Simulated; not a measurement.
# Ga₈N₈O: geometry relaxation (part 2 of 2)

Continued. System: Ga₈N₈O (defect cell, 17 atoms in the cell). Method: DFT PBE, scalar-relativistic, plane waves, PAW, no spin polarisation; cutoff 420 eV, 3×3×3 k-mesh, Gaussian smearing of 0.02 eV. The structure derives from a Materials Project entry. It belongs to a series of runs on one base structure; here: O interstitial, charge +0, atoms relaxed.

Geometry of the input (Å; fractional positions):
```
4.5485  0.0000  4.5485
0.0000  -4.5485  4.5485
4.5485  -4.5485  0.0000
Ga 0.0000  0.5000  0.5000
Ga -0.0000  0.0000  0.5000
Ga 0.5000  0.5000  0.5000
Ga 0.5000  0.0000  0.5000
Ga -0.0000  0.5000  1.0000
Ga -0.0000  0.0000  1.0000
Ga 0.5000  0.5000  1.0000
Ga 0.5000  -0.0000  1.0000
N  0.1250  0.6250  0.1250
N  0.1250  0.1250  0.1250
N  0.6250  0.6250  0.1250
N  0.6250  0.1250  0.1250
N  0.1250  0.6250  0.6250
N  0.1250  0.1250  0.6250
N  0.6250  0.6250  0.6250
N  0.6250  0.1250  0.6250
O  0.3523  0.8784  0.8965
```

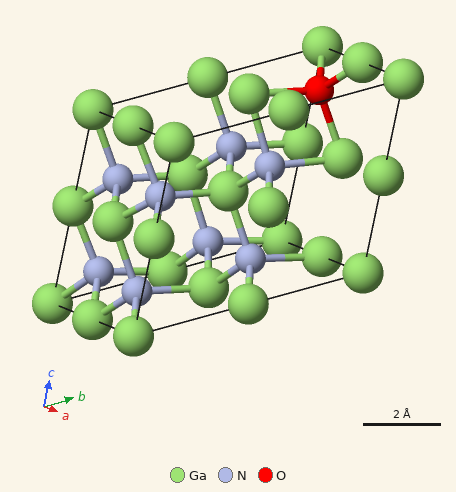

Fig. 1: The geometry at step 3 of the log (ball-and-stick view of the cell of the calculation, seen slightly off an axis).

**Output, continued**
```
SCF iter   1: F=—  HF=-33904.195627 eV  |F-HF|=—  |Δ(HF+E_count)|=         —  Δρ=6.71e-6  dr2=1.44e-7  ethr=9.60e-11  ⟨swp⟩=1.0  Hψ=3080  notcnv=0
preconditioner: auto → Resta (q_TF=auto, 2.627 Å⁻¹)  ε∞=5.2  [insulator: Δε(μ)=0.200 eV  Ē_g=16.234 eV  σ=0.020 eV  W_gap=0.94  n_scr=58 (ndim 8)  ℏωp=33.2 eV  f_vac=0.004  D(μ)=10.31/eV (n_scr^D=112)  ε∞_Penn≈5.2]
iter 2 did not close the SCF: its close was put off for the readings that it lacked (scf_convergence_deferred on its scf_iter line)
SCF iter   2: F=-33904.195634 eV  HF=-33904.195634 eV  |F-HF|=3.57e-10  |Δ(HF+E_count)|=   6.78e-6  Δρ=4.52e-6  dr2=7.15e-8  ethr=9.60e-11  ⟨swp⟩=2.0  Hψ=2179  notcnv=0
iter 3 did not close the SCF: its close was put off for the readings that it lacked (scf_convergence_deferred on its scf_iter line)
SCF iter   3: F=-33904.195634 eV  HF=-33904.195634 eV  |F-HF|=6.74e-9  |Δ(HF+E_count)|=   2.30e-8  Δρ=1.63e-6  dr2=4.40e-9  ethr=4.77e-11  ⟨swp⟩=2.0  Hψ=2175  notcnv=0
iter 4 did not close the SCF: its close was put off for the readings that it lacked (scf_convergence_deferred on its scf_iter line)
SCF iter   4: F=-33904.195634 eV  HF=-33904.195634 eV  |F-HF|=1.53e-10  |Δ(HF+E_count)|=   2.18e-9  Δρ=4.36e-7  dr2=3.49e-10  ethr=2.93e-12  ⟨swp⟩=2.0  Hψ=2177  notcnv=0
iter 5 did not close the SCF: its close was put off for the readings that it lacked (scf_convergence_deferred on its scf_iter line)
SCF iter   5: F=-33904.195634 eV  HF=-33904.195634 eV  |F-HF|=7.28e-12  |Δ(HF+E_count)|=  3.06e-10  Δρ=1.56e-7  dr2=4.24e-11  ethr=1.00e-12  ⟨swp⟩=2.0  Hψ=2156  notcnv=0
SCF iter   6: F=-33904.195634 eV  HF=-33904.195634 eV  |F-HF|=1.46e-11  |Δ(HF+E_count)|=  7.28e-12  Δρ=4.06e-8  dr2=2.90e-12  ethr=1.00e-12  ⟨swp⟩=4.0  Hψ=5625  notcnv=0
SCF 5 converged in 6 iterations: F = -33904.195634 eV  dr2 = 2.90e-12
relax step   5: F+E_penalty+E_count = -33904.19563404 eV  Δ(F+E_penalty+E_count) = -4.614e-8 eV  max|allowed force component| = 1.601e-2 eV/Å  Δτ_max = 0.0000 Å  (6 SCF iters, accepted)
SCF converged after 6 iterations
Free energy (F): -33904.195634 eV
Harris-Foulkes:  -33904.195634 eV  (|F-HF|=1.46e-11)
Internal energy: -33904.193573 eV  (E = F + TS)
E sigma→0 (E₀):  -33904.194603 eV
Entropy (-TS):   -0.002061 eV (-0.121 meV/atom)
Fermi energy:    9.960584 eV
--- Per-component energies (eV) ---
  E_band       = -33.862307
  E_kinetic    = 2153.121287
  E_local      = -15963.267659  (includes V_loc(G=0)·N_el)
  E_nonlocal   = 3849.196501
  E_hartree    = 7316.550679
  E_xc         = -1102.827429
  E_vxc        = -1165.779768  (∫ρ·V_xc dr)
  E_paw        = -17123.872134  (= ΣΔE_a)
  E_vpaw       = -3540.236579  (= ΣTr[D̂ρ^β])
  E_aug_tail   = 0.002534  (compensation charges beyond the density's cutoff)
  E_ewald      = -13033.097352
  E_smearing   = -0.002061  (= −TS)
  E_closure    = -0.000000  (closes the sum)
  Σ components = -33904.195634   (vs F -33904.195634, Δ=0.00e0)
--- Forces (eV/Å), atoms counted from 1 ---
  atom   1  Ga    -0.01318385     0.01446965    -0.01419724
  atom   2  Ga    -0.01345752    -0.01551833     0.01427394
  atom   3  Ga     0.01311404     0.01338959     0.01293538
  atom   4  Ga     0.01596837    -0.01523328    -0.01503972
  atom   5  Ga     0.01514718    -0.01600807    -0.01511421
  atom   6  Ga     0.01559160     0.01564153     0.01540975
  atom   7  Ga    -0.01532699    -0.01543348     0.01575525
  atom   8  Ga    -0.01530069     0.01590917    -0.01511431
  atom   9  N      0.00011211     0.00060165     0.01358767
  atom  10  N      0.00016236     0.01462894     0.00057231
  atom  11  N     -0.01358139     0.00009941    -0.00001095
  atom  12  N      0.00000526    -0.00040495    -0.00032292
  atom  13  N     -0.00027006     0.00013597     0.00001582
  atom  14  N      0.01229302     0.00050216     0.00044388
  atom  15  N     -0.00031938    -0.01356827     0.00016588
  atom  16  N     -0.00041921     0.00026539    -0.01334975
  atom  17  O     -0.00053488     0.00052298    -0.00001076
  max |Σ_I F_I| component: 4.36e-8 eV/Å
--- Band table (eV; the first three rows and the last of 14) ---
  k-point 0: bands = ["-9.5278", "-5.8282", "-5.3354", "-5.3353", "-5.3352", "-5.1886", "-5.1627", "-5.1626", "-5.0470", "-3.8876", "-3.8875", "-3.8875", "-3.7904", "-3.7904", "-3.7904", "-3.7601", "-3.7601", "-3.7600", "-3.7393", "-3.7393", "-3.7194", "-3.7194", "-3.7193", "-3.5569", "-3.5569", "-3.5541", "-3.5541", "-3.5540", "-3.5365", "-3.5364", "-3.5364", "-3.4916", "-3.4916", "-3.4916", "-3.4731", "-3.4731", "-3.4731", "-3.4588", "-3.4588", "-3.4218", "-3.4218", "-3.4217", "-2.3268", "-2.3267", "-2.3267", "-2.2237", "-1.8192", "-1.8192", "-1.5898", "2.7072", "2.7076", "2.7077", "2.9307", "2.9307", "2.9309", "4.4631", "5.6510", "5.6512", "5.6512", "6.9986", "6.9987", "6.9989", "8.2590", "8.2592", "8.2594", "8.6435", "8.6435", "8.7226", "8.7227", "8.7229", "9.0843", "9.0843", "9.0844", "9.7818", "9.7820", "9.7823", "11.3540", "12.9565", "12.9568", "13.9580", "14.8357", "14.8357", "14.8358", "15.9742", "15.9745", "15.9749", "16.2769", "18.0875", "18.0881", "18.0883", "19.7519", "19.7522"]
  k-point 1: bands = ["-9.5005", "-5.7438", "-5.3945", "-5.2794", "-5.2793", "-5.1922", "-5.1920", "-5.1919", "-5.1525", "-3.8562", "-3.8561", "-3.7700", "-3.7700", "-3.7534", "-3.7534", "-3.7356", "-3.7182", "-3.7182", "-3.7112", "-3.6974", "-3.6872", "-3.6872", "-3.6705", "-3.6003", "-3.5995", "-3.5995", "-3.5822", "-3.5822", "-3.5679", "-3.5679", "-3.5376", "-3.5310", "-3.5309", "-3.4925", "-3.4922", "-3.4921", "-3.4669", "-3.4669", "-3.4440", "-3.4436", "-3.4435", "-3.4286", "-2.9381", "-2.2452", "-2.2452", "-2.2313", "-1.9988", "-1.9987", "-1.6035", "2.8308", "3.2282", "3.2283", "3.4870", "3.4871", "4.0026", "4.7674", "5.2473", "5.2474", "6.5158", "6.6468", "6.6470", "7.2502", "7.3247", "7.3403", "7.3405", "7.3445", "7.9616", "7.9616", "8.2727", "8.5444", "8.8049", "8.8050", "9.2539", "9.2539", "9.9822", "9.9823", "12.9185", "14.0768", "14.0770", "14.1489", "15.4655", "15.4656", "15.5986", "16.5809", "16.6017", "16.6020", "17.1530", "17.3831", "17.3833", "17.8036", "19.1985", "19.4170"]
  k-point 2: bands = ["-9.5005", "-5.7438", "-5.3946", "-5.2794", "-5.2793", "-5.1922", "-5.1920", "-5.1919", "-5.1525", "-3.8561", "-3.8561", "-3.7700", "-3.7700", "-3.7533", "-3.7533", "-3.7356", "-3.7182", "-3.7182", "-3.7112", "-3.6974", "-3.6872", "-3.6872", "-3.6705", "-3.6003", "-3.5995", "-3.5994", "-3.5823", "-3.5823", "-3.5679", "-3.5679", "-3.5375", "-3.5310", "-3.5309", "-3.4924", "-3.4922", "-3.4921", "-3.4668", "-3.4668", "-3.4440", "-3.4436", "-3.4435", "-3.4286", "-2.9381", "-2.2453", "-2.2452", "-2.2313", "-1.9988", "-1.9987", "-1.6034", "2.8305", "3.2282", "3.2282", "3.4869", "3.4871", "4.0027", "4.7675", "5.2473", "5.2474", "6.5159", "6.6470", "6.6473", "7.2502", "7.3248", "7.3402", "7.3405", "7.3443", "7.9615", "7.9617", "8.2726", "8.5445", "8.8048", "8.8050", "9.2539", "9.2539", "9.9821", "9.9824", "12.9186", "14.0767", "14.0770", "14.1489", "15.4655", "15.4656", "15.5987", "16.5802", "16.6014", "16.6021", "17.1533", "17.3830", "17.3833", "17.8039", "19.1980", "19.4169"]
  k-point 13: bands = ["-9.4828", "-5.5804", "-5.4865", "-5.3255", "-5.2682", "-5.2090", "-5.1989", "-5.1940", "-5.1604", "-3.8189", "-3.8159", "-3.7494", "-3.7423", "-3.7417", "-3.7267", "-3.7189", "-3.7109", "-3.7057", "-3.6973", "-3.6811", "-3.6689", "-3.6535", "-3.6455", "-3.6454", "-3.6106", "-3.6100", "-3.5984", "-3.5908", "-3.5833", "-3.5830", "-3.5585", "-3.5443", "-3.5282", "-3.5171", "-3.5012", "-3.4956", "-3.4854", "-3.4774", "-3.4557", "-3.4475", "-3.4225", "-3.3585", "-3.1152", "-2.8289", "-2.4246", "-1.9372", "-1.8978", "-1.8029", "-1.7942", "3.0478", "3.3837", "3.4302", "4.1365", "4.4166", "4.7409", "4.9518", "5.2767", "5.3945", "5.8847", "6.0327", "6.4038", "6.4190", "6.7762", "7.0056", "7.2963", "7.4237", "7.8395", "7.8458", "8.1031", "8.1394", "8.2486", "8.2808", "9.1945", "9.3156", "9.6244", "10.0329", "14.3300", "14.4318", "14.9187", "15.3595", "15.4695", "16.0279", "16.5023", "16.7791", "16.8143", "17.0664", "17.2189", "17.3043", "17.4535", "17.7647", "18.4603", "18.8243"]
--- Relaxed structure (5 steps of the walk, 5 accepted, 0 SCFs on fresh bases) ---
  F+E_penalty+E_count = -33904.19563404 eV   max|allowed force component| = 1.601e-2 eV/Å
  atoms:
    - { symbol: Ga, position: [-0.0011561278269958675, 0.5003792866578654, 0.5014327288458189] }
    - { symbol: Ga, position: [-0.0011409327953603044, -0.0003701023936548577, 0.5014399940368304] }
    - { symbol: Ga, position: [0.4981918790813813, 0.5003553682832913, 0.5014195109093245] }
    - { symbol: Ga, position: [0.49794484737266764, -0.0005020856109304861, 0.5033812568024142] }
    - { symbol: Ga, position: [-0.00111478489772468, 0.5004052472180078, 1.0006239861812367] }
    - { symbol: Ga, position: [0.0007027569828633731, -0.0004791725827021362, 1.0005914363281057] }
    - { symbol: Ga, position: [0.4979615974956233, 0.5022730043064172, 1.0005830713155566] }
    - { symbol: Ga, position: [0.4979582250830902, -0.00048481425514398935, 1.000597975274871] }
    - { symbol: N, position: [0.11305917510126035, 0.6146256669524897, 0.13683611388160177] }
    - { symbol: N, position: [0.11304751101238045, 0.13581237886245945, 0.13685609512110625] }
    - { symbol: N, position: [0.634279938320702, 0.6146152092900113, 0.13682286516410347] }
    - { symbol: N, position: [0.6236378109548653, 0.1252015332367426, 0.1262972800288003] }
    - { symbol: N, position: [0.1237210577976619, 0.6251858069735661, 0.6262064769874832] }
    - { symbol: N, position: [0.11306307106988117, 0.135765406125742, 0.6157167108659509] }
    - { symbol: N, position: [0.6342455249472069, 0.6146136174788263, 0.6157058085775087] }
    - { symbol: N, position: [0.6342546279853015, 0.1357533321383988, 0.6157107717461845] }
    - { symbol: O, position: [0.3736315608151952, 0.8752014317186145, 0.8763250879331023] }
```

**Trajectory as extended XYZ (Å, eV, eV/Å), 5 frames, from step=1 to step=5**
```
17
Lattice="4.5485 0.0000 4.5485 0.0000 -4.5485 4.5485 4.5485 -4.5485 0.0000" Properties=species:S:1:pos:R:3:forces:R:3 step=1 energy=-33903.43395
Ga    2.2742   -4.5485    2.2742   -0.1195   0.0660  -0.2124
Ga    2.2742   -2.2742    0.0000   -0.0936  -0.2276   0.0440
Ga    4.5485   -4.5485    4.5485    0.1889   0.1519   0.1560
Ga    4.5485   -2.2742    2.2742    0.3048  -0.2243  -0.2318
Ga    4.5485   -6.8227    2.2742    0.0038  -0.1526  -0.1120
Ga    4.5485   -4.5485    0.0000   -0.9442  -0.6452  -0.7267
Ga    6.8227   -6.8227    4.5485    0.0259   0.1133   0.1451
Ga    6.8227   -4.5485    2.2742    0.1633   0.0821   0.2463
N     1.1371   -3.4114    3.4114    0.0544   0.1560  -2.6449
N     1.1371   -1.1371    1.1371    0.0485  -2.7682   0.1304
N     3.4114   -3.4114    5.6856    2.1278   0.0848   0.0514
N     3.4114   -1.1371    3.4114    0.0066   0.0107   0.0093
N     3.4114   -5.6856    3.4114    0.0002  -0.0041  -0.0032
N     3.4114   -3.4114    1.1371   -2.2057   0.1491   0.1295
N     5.6856   -5.6856    5.6856   -0.0186   1.5216   0.0619
N     5.6856   -3.4114    3.4114   -0.0259   0.0871   1.6621
O     5.6803   -8.0731    5.5975    0.4834   1.5994   1.2951
17
Lattice="4.5485 0.0000 4.5485 0.0000 -4.5485 4.5485 4.5485 -4.5485 0.0000" Properties=species:S:1:pos:R:3:forces:R:3 step=2 energy=-33904.01891
Ga    2.2726   -4.5612    2.2691   -0.1253   0.1742  -0.1025
Ga    2.2748   -2.2776   -0.0116   -0.1285  -0.1039   0.1656
Ga    4.5542   -4.5542    4.5461    0.1079   0.1524   0.1405
Ga    4.5481   -2.2792    2.2715    0.2047  -0.2613  -0.2485
Ga    4.5378   -6.8187    2.2786    0.1485  -0.1176  -0.1201
Ga    4.5484   -4.5409    0.0046   -0.4069  -0.3681  -0.3845
Ga    6.8250   -6.8257    4.5521   -0.0737  -0.1138   0.0518
Ga    6.8255   -4.5421    2.2738   -0.0045  -0.0067  -0.0300
N     1.1401   -3.4074    3.3457    0.0119   0.0267  -1.0888
N     1.1398   -1.2016    1.1407    0.0121  -1.1537   0.0233
N     3.4702   -3.4117    5.6843    0.9140   0.0165   0.0114
N     3.4140   -1.1358    3.4127    0.0051   0.0359   0.0289
N     3.4097   -5.6829    3.4132   -0.0030  -0.0285  -0.0222
N     3.3497   -3.4077    1.1407   -0.9178   0.0220   0.0178
N     5.6834   -5.6527    5.6851    0.0023   0.7937   0.0113
N     5.6831   -3.4115    3.4520    0.0021   0.0159   0.8178
O     5.6826   -8.0407    5.6235    0.2512   0.9161   0.7284
17
Lattice="4.5485 0.0000 4.5485 0.0000 -4.5485 4.5485 4.5485 -4.5485 0.0000" Properties=species:S:1:pos:R:3:forces:R:3 step=3 energy=-33904.17919
Ga    2.2689   -4.5496    2.2650    0.1414  -0.1591   0.1379
Ga    2.2699   -2.2836   -0.0011    0.1439   0.1389  -0.1533
Ga    4.5520   -4.5496    4.5483   -0.1369  -0.1549  -0.1470
Ga    4.5624   -2.2961    2.2543   -0.1461   0.1511   0.1475
Ga    4.5497   -6.8300    2.2678   -0.1440   0.1353   0.1386
Ga    4.5602   -4.5431    0.0067   -0.1381  -0.1424  -0.1404
Ga    6.8096   -6.8432    4.5567    0.1490   0.1548  -0.1499
Ga    6.8103   -4.5422    2.2564    0.1517  -0.1540   0.1542
N     1.1358   -3.4162    3.3001    0.0003  -0.0086   0.2294
N     1.1369   -1.2504    1.1337   -0.0046   0.2351  -0.0091
N     3.5170   -3.4169    5.6821   -0.2211  -0.0002  -0.0027
N     3.4129   -1.1453    3.4057   -0.0110  -0.0068  -0.0086
N     3.4094   -5.6896    3.4074    0.0032   0.0032   0.0024
N     3.3052   -3.4188    1.1301    0.2313   0.0039   0.0096
N     5.6861   -5.5883    5.6794   -0.0049  -0.2143   0.0080
N     5.6869   -3.4188    3.5111   -0.0091   0.0065  -0.2208
O     5.6858   -7.9701    5.6786   -0.0050   0.0114   0.0041
17
Lattice="4.5485 0.0000 4.5485 0.0000 -4.5485 4.5485 4.5485 -4.5485 0.0000" Properties=species:S:1:pos:R:3:forces:R:3 step=4 energy=-33904.19563
Ga    2.2755   -4.5567    2.2707   -0.0132   0.0144  -0.0141
Ga    2.2756   -2.2791   -0.0069   -0.0134  -0.0155   0.0142
Ga    4.5467   -4.5565    4.5419    0.0131   0.0133   0.0129
Ga    4.5545   -2.2873    2.2626    0.0160  -0.0152  -0.0150
Ga    4.5462   -6.8274    2.2710    0.0151  -0.0160  -0.0151
Ga    4.5544   -4.5490    0.0010    0.0156   0.0156   0.0154
Ga    6.8161   -6.8357    4.5495   -0.0153  -0.0154   0.0157
Ga    6.8161   -4.5490    2.2627   -0.0153   0.0159  -0.0151
N     1.1366   -3.4180    3.3099    0.0001   0.0006   0.0136
N     1.1367   -1.2402    1.1319    0.0002   0.0146   0.0006
N     3.5073   -3.4179    5.6806   -0.0136   0.0001   0.0000
N     3.4111   -1.1439    3.4061    0.0000  -0.0004  -0.0003
N     3.4110   -5.6919    3.4064   -0.0003   0.0001   0.0000
N     3.3148   -3.4181    1.1318    0.0123   0.0005   0.0004
N     5.6854   -5.5961    5.6804   -0.0003  -0.0135   0.0002
N     5.6854   -3.4180    3.5024   -0.0004   0.0003  -0.0133
O     5.6854   -7.9668    5.6803   -0.0005   0.0006   0.0000
17
Lattice="4.5485 0.0000 4.5485 0.0000 -4.5485 4.5485 4.5485 -4.5485 0.0000" Properties=species:S:1:pos:R:3:forces:R:3 step=5 energy=-33904.19563
Ga    2.2755   -4.5567    2.2707   -0.0132   0.0145  -0.0142
Ga    2.2756   -2.2791   -0.0069   -0.0135  -0.0155   0.0143
Ga    4.5467   -4.5565    4.5419    0.0131   0.0134   0.0129
Ga    4.5545   -2.2873    2.2626    0.0160  -0.0152  -0.0150
Ga    4.5462   -6.8274    2.2710    0.0151  -0.0160  -0.0151
Ga    4.5544   -4.5490    0.0010    0.0156   0.0156   0.0154
Ga    6.8161   -6.8357    4.5495   -0.0153  -0.0154   0.0158
Ga    6.8161   -4.5490    2.2627   -0.0153   0.0159  -0.0151
N     1.1366   -3.4180    3.3099    0.0001   0.0006   0.0136
N     1.1367   -1.2402    1.1319    0.0002   0.0146   0.0006
N     3.5073   -3.4179    5.6806   -0.0136   0.0001   0.0000
N     3.4111   -1.1439    3.4061    0.0000  -0.0004  -0.0003
N     3.4110   -5.6919    3.4064   -0.0003   0.0001   0.0000
N     3.3148   -3.4181    1.1318    0.0123   0.0005   0.0004
N     5.6854   -5.5961    5.6804   -0.0003  -0.0136   0.0002
N     5.6854   -3.4180    3.5024   -0.0004   0.0003  -0.0134
O     5.6854   -7.9668    5.6803   -0.0005   0.0005   0.0000
```

**Key numbers**

- outcome: converged
- electrons treated: 150
- free energy: −33904.1956 eV
- Fermi energy: 9.961 eV
- gap on the k-point mesh: none (metallic)
- final volume: 188.20 Å³
- largest force (length of the vector) at the end: 0.027 eV/Å
- hardware: 4 threads of Arm Neoverse V1, 24 GiB of memory available, shared host
- wall time: 51 s (CPU time 3.3 min)
- peak memory: 0.77 GiB
